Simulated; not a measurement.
# Os: band-structure calculation

Os (Fm-3m, 1 atom in the cell), computed with DFT, PBEsol, PAW with the program's default frozen-core files, scalar-relativistic, no spin polarisation.

The structure derives from an entry of the Crystallography Open Database. It belongs to a series of runs on one base structure; here: PAW files in place of LAPW.

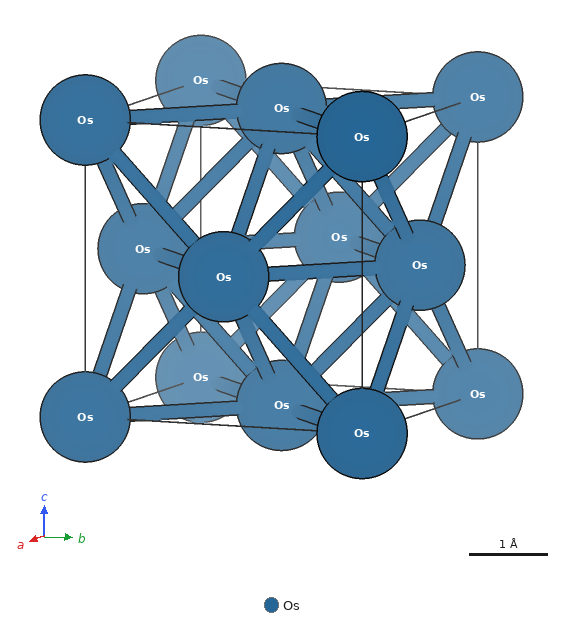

The structure as given in the input (ball-and-stick view of the cell 4 times as large as that of the calculation, set on its symmetry axes, seen slightly off an axis). Near neighbours in the crystal (not all of them lie inside the picture): Os has 12 Os at 2.75 Å.

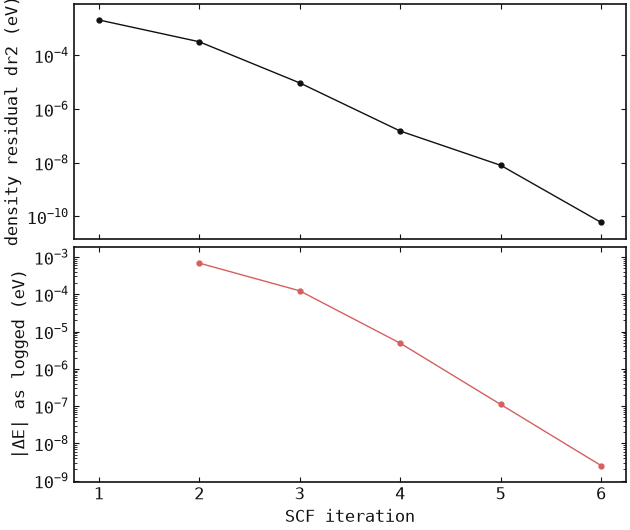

Convergence of the self-consistent field: density residual dr2 and size of the energy change against the SCF iteration. The residual falls at every step.

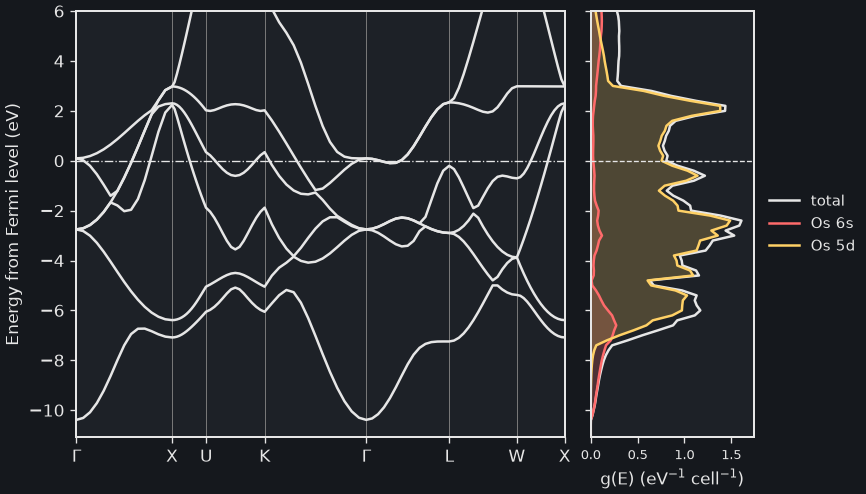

Band structure along Γ–X–U–K–Γ–L–W–X and density of states (projected on Löwdin-orthogonalised atomic shells), with energies from the Fermi level. Bands cross the Fermi level: a metal at this level of theory.

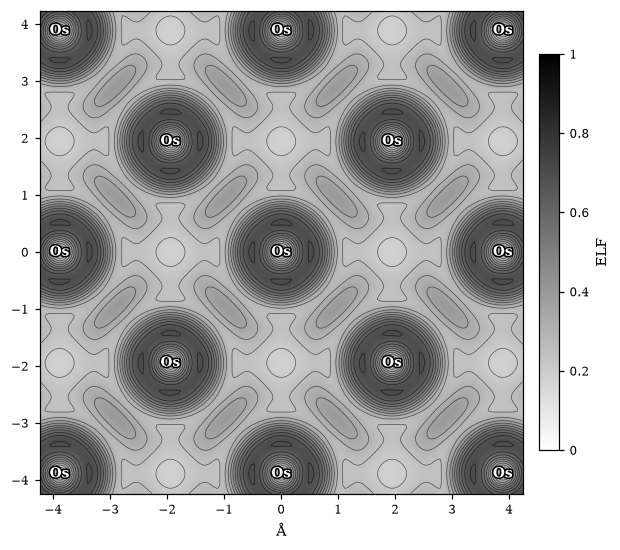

Electron localisation function on the (010) plane of the conventional cell. The section cuts through Os sites. Os–Os (2.75 Å): the ELF is about 0.40 at the midpoint, which marks metallic bonding. The strong features right at Os lie inside the PAW spheres (semicore, d or f shells) and say nothing about bonding. Core electrons are frozen (PAW), so the fields are smoothed inside the atomic spheres.

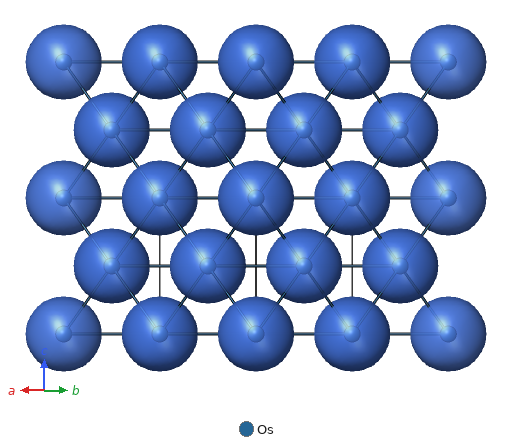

Isosurface of the valence charge density (pseudo) at 0.6 e/Å³ (blue), seen along [110]. Sticks mark near contacts. The outline is the cell set on symmetry axes. At this value the density breaks into separate islands; it holds about 75 % of the electrons treated as valence (semicore included). It is pinched off along the Os–Os (2.75 Å) contacts. On the grid the lowest density along these lines, outside the cores, is 0.43 e/Å³ (Os–Os, 2.75 Å).

The input that produced these results follows, with the program's output.

### Input file
```yaml
crystal:
  lattice:
    - [0.0, 1.945, 1.945]
    - [1.945, 0.0, 1.945]
    - [1.945, 1.945, 0.0]
  atoms:
    - { symbol: Os, position: [0.0, 0.0, 0.0] }
kpoints:
  mp_grid: { grid: [14, 14, 14] }
  band_path:
    path:
      - [0.0, 0.0, 0.0]
      - [0.5, 0.0, 0.5]
      - [0.625, 0.25, 0.625]
      - [0.375, 0.375, 0.75]
      - [0.0, 0.0, 0.0]
      - [0.5, 0.5, 0.5]
      - [0.5, 0.25, 0.75]
      - [0.5, 0.0, 0.5]
    npoints: 14
scf:
  occupations: { method: fermi_dirac, width: 0.03 }
hamiltonian:
  xc: pbesol
  pseudopotentials: { kind: paw }
output:
  forces: true
  stress: true
  eigenvalues: true
  efg: { contact_densities: true }
  populations: true
  bader: true
  dos: { projected: true, de: 0.2, e_range: [-14, 8] }
  write_density: true
  write_potential: true
  elf: true
  volumetric_format: npy
```

Launch command:
```bash
dft run input.yaml --threads 1 --pin off --max-ram 3072MiB --backend cpu --events-out ev --progress --plain --runs-dir out
```

### The program's output
```
Os: output.efg is read without spin–orbit coupling, which moves field gradients at and beside such atoms by some per cent and up to a factor of two; PAW files take it under magnetization.noncollinear and magnetization.spin_orbit
Engine: dft, aarch64-unknown-linux-gnu
Pseudopotentials: kind: paw
Pseudopotential: Os, paw, valence charge 16, recommended cutoff 420 eV (normal), Os.paw
Functional definition: PBEsol
  exchange = pbesol_x
  correlation = pbesol_c
Crystal: 1 atoms, lattice volume = 14.716 Å³
Basis set: ecut = 420 eV, 283 PW (Γ), exchange–correlation on 40×40×40 points (8 copies of the dense FFT grid, shifted against one another)
Bands: 12, of which v1, the nominal top of the filled ones, is band 8 counted from 1 (7 counted from 0)
Symmetry: 48 space group operations
Space group: Fm-3m (ITA 225), of the structure as read, at distance tolerance 2.5e-5 Å
k-points: 104 of 2744
Non-local potential: Os, projectors of the file, l = 0: 3, l = 1: 2, l = 2: 2, l = 3: 1
PAW form: soft (Blöchl's): semilocal exchange-correlation on the pseudo side does not see the compensation charge
PAW frozen core: Os, regenerated for the run's functional, and the local potential with it (the file was generated under x = pbe(κ = 0.804, μ = 0.2195149727645171), c = pbe(β = 0.06672455060314922))
PAW one-centre angular grid: Os, 590 points (default); XC on 64 Gauss nodes
Initial density: superposition of atomic densities (neutral atoms: chi_scale 0, normalization atom), corrected by the library's trained network
Initial wavefunctions: pseudopotential atomic-orbital guess
Functional: x = pbesol(κ = 0.804, μ = 0.12345679012345678), c = pbesol(β = 0.046)
SCF iter   1: F=—  HF=-11250.859521 eV  |F-HF|=—  |Δ(HF+E_count)|=         —  Δρ=7.53e-3  dr2=2.09e-3  ethr=1.77e-3  ⟨swp⟩=5.2  Hψ=6480  notcnv=0
preconditioner: auto → none  [metal: Δε(μ)=0.007 eV  Ē_g=11.484 eV  σ=0.030 eV  W_gap=0.06  n_scr=0 (ndim 8)  ℏωp=27.4 eV  f_vac=0.000  D(μ)=1.63/eV (n_scr^D=14)]
SCF iter   2: F=—  HF=-11250.858835 eV  |F-HF|=—  |Δ(HF+E_count)|=   6.86e-4  Δρ=3.50e-3  dr2=3.22e-4  ethr=1.30e-5  ⟨swp⟩=2.5  Hψ=2570  notcnv=0  defer=1
SCF iter   3: F=—  HF=-11250.858958 eV  |F-HF|=—  |Δ(HF+E_count)|=   1.24e-4  Δρ=5.92e-4  dr2=9.44e-6  ethr=2.01e-6  ⟨swp⟩=1.0  Hψ=1235  notcnv=0  defer=1
SCF iter   4: F=—  HF=-11250.858963 eV  |F-HF|=—  |Δ(HF+E_count)|=   4.88e-6  Δρ=6.33e-5  dr2=1.52e-7  ethr=5.90e-8  ⟨swp⟩=2.3  Hψ=1822  notcnv=0  defer=1
iter 5 did not close the SCF: its close was put off for the readings that it lacked (scf_convergence_deferred on its scf_iter line)
SCF iter   5: F=-11250.858963 eV  HF=-11250.858963 eV  |F-HF|=5.79e-9  |Δ(HF+E_count)|=   1.11e-7  Δρ=8.33e-6  dr2=8.05e-9  ethr=9.50e-10  ⟨swp⟩=2.4  Hψ=1809  notcnv=0  defer=1
SCF iter   6: F=-11250.858963 eV  HF=-11250.858963 eV  |F-HF|=1.09e-11  |Δ(HF+E_count)|=   2.54e-9  Δρ=1.11e-6  dr2=6.00e-11  ethr=5.03e-11  ⟨swp⟩=4.3  Hψ=6081  notcnv=0
SCF 1 converged in 6 iterations: F = -11250.858963 eV  dr2 = 6.00e-11
  greatest PAW one-centre occupation: 1.000 electrons in one spin orbital (limit 2), on the Os atom at site 0 (counted from 0), in its partial waves of l = 0
NSCF: frozen V_eff on 99 k-points
SCF converged after 6 iterations
Free energy (F): -11250.858963 eV
Harris-Foulkes:  -11250.858963 eV  (|F-HF|=1.09e-11)
Internal energy: -11250.854383 eV  (E = F + TS)
E sigma→0 (E₀):  -11250.856673 eV
Entropy (-TS):   -0.004580 eV (-4.580 meV/atom)
Fermi energy:    24.145258 eV
--- Per-component energies (eV) ---
  E_band       = -89.403377
  E_kinetic    = 560.009344
  E_local      = -835.228956  (includes V_loc(G=0)·N_el)
  E_nonlocal   = 0.924631
  E_hartree    = 339.611404
  E_xc         = -264.410256
  E_vxc        = -282.677693  (∫ρ·V_xc dr)
  E_paw        = -8879.615148  (= ΣΔE_a)
  E_vpaw       = -211.653621  (= ΣTr[D̂ρ^β])
  E_aug_tail   = -0.000092  (compensation charges beyond the density's cutoff)
  E_ewald      = -2172.393244
  E_core_change = 0.247933  (= ΣΔE_core)
  E_smearing   = -0.004580  (= −TS)
  E_closure    = 0.000000  (closes the sum)
  Σ components = -11250.858963   (vs F -11250.858963, Δ=0.00e0)
--- Forces (eV/Å), atoms counted from 1 ---
  atom   1  Os    -0.00000000     0.00000000    -0.00000000
  max |Σ_I F_I| component: 2.88e-32 eV/Å
--- Stress (GPa, compression-positive) ---
      -19.960963       0.000000       0.000000
        0.000000     -19.960963       0.000000
        0.000000       0.000000     -19.960963
  P = ⅓ Tr σ = -19.9610 GPa (-199.610 kbar)
--- PAW observables at the nuclei: V_zz in 10²¹ V/m², potentials from the cell's mean, atoms counted from 1 ---
  atom   1  Os V_zz =    -0.000000   η = 0.0000   by run symmetry: forbidden
            electrostatic potential = -15468.045932 V   contact ρ = 10298576.718352 e/Å³
--- Band table (eV; the first three rows and the last of 104) ---
  k-point 0: bands = ["-62.2197", "-21.1467", "-21.1467", "-21.1467", "13.7555", "21.3923", "21.3923", "21.3923", "24.2392", "24.2392", "37.5835", "43.0013"]
  k-point 1: bands = ["-62.2158", "-21.1942", "-21.1531", "-21.1531", "13.9834", "21.2571", "21.4928", "21.4928", "24.1674", "24.1674", "37.9953", "42.0342"]
  k-point 2: bands = ["-62.2048", "-21.3256", "-21.1709", "-21.1709", "14.6253", "20.9457", "21.7255", "21.7255", "24.0510", "24.0510", "39.0115", "40.3879"]
  k-point 103: bands = ["-62.1134", "-21.8066", "-21.6902", "-21.4924", "18.6377", "19.6223", "20.9996", "23.6290", "27.1304", "33.0641", "33.0979", "34.5242"]
--- Löwdin populations: 1 site ---
  site symbol       q [e]
     0     Os     15.8150
  spilling = 0.011562 (of n_electrons = 16.000000)
--- Bader charges: 1 site ---
  site symbol  charge [e]  shift [e]
     0     Os      0.0000     0.0000
  estimated error of the sums over rays = 6.5e-7 e
```

### File bader_charges.tsv
```
# site	symbol	x_ang	y_ang	z_ang	partial_charge_e	electrons	volume_ang3	relative_density_drop	shared_charge_e	partial_wave_shift_e
# quadrature_error_electrons = 6.5e-7
0	Os	0.0000	0.0000	0.0000	0.00000	76.00000	14.72	-	0.00000	0.00000
```

### File dos.tsv
```
# E-E_F[eV]	g_bin_mean(E)[states/eV]	N(E)
# format = dft-dos/2
# fermi_ev = 24.145258
# fermi_mp_grid = 14 14 14
# fermi_mp_shift = 0 0 0
# tetrahedron_fermi_ev = 24.190702
# g_bin_mean(E): the states in a bin one row spacing wide, centred on E, divided by that spacing. States that the method places at a single energy (under output.dos.method: tetrahedron, those of a tetrahedron whose four corners have one energy) are counted whole in the row whose bin holds that energy (on the edge of two bins, in the lower row). The sum of g_bin_mean over a run of rows, times the row spacing, is the number of states from half a spacing under the first of them to half a spacing over the last (a plain sum, not the trapezoid rule).
-14.000000	0.000000e0	8.000000e0
-13.800000	0.000000e0	8.000000e0
-13.600000	0.000000e0	8.000000e0
-13.400000	0.000000e0	8.000000e0
-13.200000	0.000000e0	8.000000e0
-13.000000	0.000000e0	8.000000e0
-12.800000	0.000000e0	8.000000e0
-12.600000	0.000000e0	8.000000e0
-12.400000	0.000000e0	8.000000e0
-12.200000	0.000000e0	8.000000e0
-12.000000	0.000000e0	8.000000e0
-11.800000	0.000000e0	8.000000e0
-11.600000	0.000000e0	8.000000e0
-11.400000	0.000000e0	8.000000e0
-11.200000	0.000000e0	8.000000e0
-11.000000	0.000000e0	8.000000e0
-10.800000	0.000000e0	8.000000e0
-10.600000	0.000000e0	8.000000e0
-10.400000	6.663396e-4	8.000000e0
-10.200000	1.836173e-2	8.001260e0
-10.000000	3.057085e-2	8.006578e0
-9.800000	4.265789e-2	8.013875e0
-9.600000	5.153189e-2	8.023466e0
-9.400000	5.944126e-2	8.034470e0
-9.200000	6.907467e-2	8.047304e0
-9.000000	7.853328e-2	8.062110e0
-8.800000	8.752978e-2	8.078682e0
-8.600000	9.792575e-2	8.097180e0
-8.400000	1.101587e-1	8.117952e0
-8.200000	1.235442e-1	8.141304e0
-8.000000	1.391873e-1	8.167450e0
-7.800000	1.605547e-1	8.197276e0
-7.600000	1.892354e-1	8.232063e0
-7.400000	2.282661e-1	8.273309e0
-7.200000	3.947658e-1	8.329635e0
-7.000000	5.487860e-1	8.427910e0
-6.800000	7.162611e-1	8.552971e0
-6.600000	8.781693e-1	8.717124e0
-6.400000	9.224765e-1	8.894617e0
-6.200000	1.110090e0	9.097216e0
-6.000000	1.168942e0	9.328800e0
-5.800000	1.130449e0	9.560104e0
-5.600000	1.109367e0	9.782629e0
-5.400000	1.129802e0	1.000426e1
-5.200000	9.735700e-1	1.022693e1
-5.000000	6.731665e-1	1.038495e1
-4.800000	6.284266e-1	1.050812e1
-4.600000	1.154501e0	1.066806e1
-4.400000	1.123536e0	1.091883e1
-4.200000	9.780169e-1	1.113017e1
-4.000000	9.700961e-1	1.132323e1
-3.800000	9.492953e-1	1.151361e1
-3.600000	1.225514e0	1.172391e1
-3.400000	1.267848e0	1.198218e1
-3.200000	1.302290e0	1.223475e1
-3.000000	1.530832e0	1.251972e1
-2.800000	1.438581e0	1.281567e1
-2.600000	1.584977e0	1.312858e1
-2.400000	1.607826e0	1.343085e1
-2.200000	1.385886e0	1.376286e1
-2.000000	1.070932e0	1.398309e1
-1.800000	1.060532e0	1.419380e1
-1.600000	9.882347e-1	1.441109e1
-1.400000	8.803307e-1	1.458937e1
-1.200000	8.108887e-1	1.476106e1
-1.000000	8.713618e-1	1.492207e1
-0.800000	1.100791e0	1.512620e1
-0.600000	1.218018e0	1.533978e1
-0.400000	1.099565e0	1.559524e1
-0.200000	9.268468e-1	1.579480e1
0.000000	8.062784e-1	1.596479e1
0.200000	8.198398e-1	1.612753e1
0.400000	7.871672e-1	1.628941e1
0.600000	7.699775e-1	1.644269e1
0.800000	7.900700e-1	1.659893e1
1.000000	8.040814e-1	1.675837e1
1.200000	8.327688e-1	1.692316e1
1.400000	8.452707e-1	1.708877e1
1.600000	9.057768e-1	1.726374e1
1.800000	1.116576e0	1.746138e1
2.000000	1.433209e0	1.771596e1
2.200000	1.436492e0	1.801492e1
2.400000	1.126355e0	1.827256e1
2.600000	8.590992e-1	1.846871e1
2.800000	6.457859e-1	1.862350e1
3.000000	3.230293e-1	1.871611e1
3.200000	2.828201e-1	1.877214e1
3.400000	2.876764e-1	1.882922e1
3.600000	2.913142e-1	1.888716e1
3.800000	2.933300e-1	1.894566e1
4.000000	2.963931e-1	1.900444e1
4.200000	3.028330e-1	1.906438e1
4.400000	3.042378e-1	1.912530e1
4.600000	3.036160e-1	1.918611e1
4.800000	3.015203e-1	1.924667e1
5.000000	3.008634e-1	1.930665e1
5.200000	3.047113e-1	1.936742e1
5.400000	3.022516e-1	1.942814e1
5.600000	2.996386e-1	1.948838e1
5.800000	2.924796e-1	1.954771e1
6.000000	2.790643e-1	1.960498e1
6.200000	2.696324e-1	1.965962e1
6.400000	2.726069e-1	1.971351e1
6.600000	2.694269e-1	1.976838e1
6.800000	2.390891e-1	1.981974e1
7.000000	2.046967e-1	1.986394e1
7.200000	1.778638e-1	1.990199e1
7.400000	1.533901e-1	1.993518e1
7.600000	1.206346e-1	1.996351e1
7.800000	1.633868e-1	1.998544e1
8.000000	3.432230e-1	2.003816e1
```

### File populations.tsv
```
# site	symbol	l	j	q
# orbitals = lowdin
# n_electrons = 16.000000
# spilling = 0.011562
0	Os	0_5S	-	1.986972
0	Os	0_6S	-	0.962141
0	Os	1_5P	-	5.996122
0	Os	2_5D	-	6.869770
```

### File rho_z.tsv
```
# z_ang	rho[e/angstrom^3]
# format = dft-planar-average/11
# lattice	0.000000000	1.945000000	1.945000000
# lattice	1.945000000	0.000000000	1.945000000
# lattice	1.945000000	1.945000000	0.000000000
# sites	1
# site	76	0.000000000	0.000000000	0.000000000
0.000000	1.994050e0
0.137532	1.948268e0
0.275065	1.808593e0
0.412597	1.578192e0
0.550129	1.285012e0
0.687661	9.821552e-1
0.825194	7.238520e-1
0.962726	5.421258e-1
1.100258	4.367433e-1
1.237790	3.855310e-1
1.375323	3.700937e-1
1.512855	3.855310e-1
1.650387	4.367433e-1
1.787919	5.421258e-1
1.925452	7.238520e-1
2.062984	9.821552e-1
2.200516	1.285012e0
2.338049	1.578192e0
2.475581	1.808593e0
2.613113	1.948268e0
```

### File v_z.tsv
```
# z_ang	v_es[eV]	v_tot[eV]
# format = dft-planar-average/11
# xc	pbesol
# density_cutoff_ev	1680
# datasets	Os=:simpson_from_first_knot:soft:shift=-879679
# lattice	0.000000000	1.945000000	1.945000000
# lattice	1.945000000	0.000000000	1.945000000
# lattice	1.945000000	1.945000000	0.000000000
# sites	1
# site	76	0.000000000	0.000000000	0.000000000
0.000000	2.535634e0	-1.482795e1
0.137532	2.969356e0	-1.426741e1
0.275065	4.233806e0	-1.261316e1
0.412597	6.231554e0	-9.966112e0
0.550129	8.829185e0	-6.507509e0
0.687661	1.185165e1	-2.509078e0
0.825194	1.505128e1	1.644407e0
0.962726	1.808445e1	5.482794e0
1.100258	2.054958e1	8.525247e0
1.237790	2.209889e1	1.039625e1
1.375323	2.260566e1	1.100009e1
1.512855	2.209889e1	1.039625e1
1.650387	2.054958e1	8.525247e0
1.787919	1.808445e1	5.482794e0
1.925452	1.505128e1	1.644407e0
2.062984	1.185165e1	-2.509078e0
2.200516	8.829185e0	-6.507509e0
2.338049	6.231554e0	-9.966112e0
2.475581	4.233806e0	-1.261316e1
2.613113	2.969356e0	-1.426741e1
```

### Summary

| quantity | value |
| --- | --- |
| outcome | converged |
| space group (tolerance 0.01 Å) | Fm-3m (225) |
| electrons treated | 16 |
| free energy | −11250.8590 eV |
| Fermi energy | 24.145 eV |
| pressure | −19.96 GPa |
| field gradient V_zz (10²¹ V/m²) | zero at all sites |
| electronic character | metal |
| largest force (length of the vector) | under 0.001 eV/Å |
| hardware | 1 thread of Arm Neoverse V2, 24 GiB of memory available, shared host |
| wall time | 5.5 s |
| peak memory | 0.34 GiB |

The program warns: the field gradients leave out spin–orbit coupling. Spin–orbit coupling is left out, which matters for Os. The cell is under a tension of 20.0 GPa at this level, so it is not at its equilibrium volume.
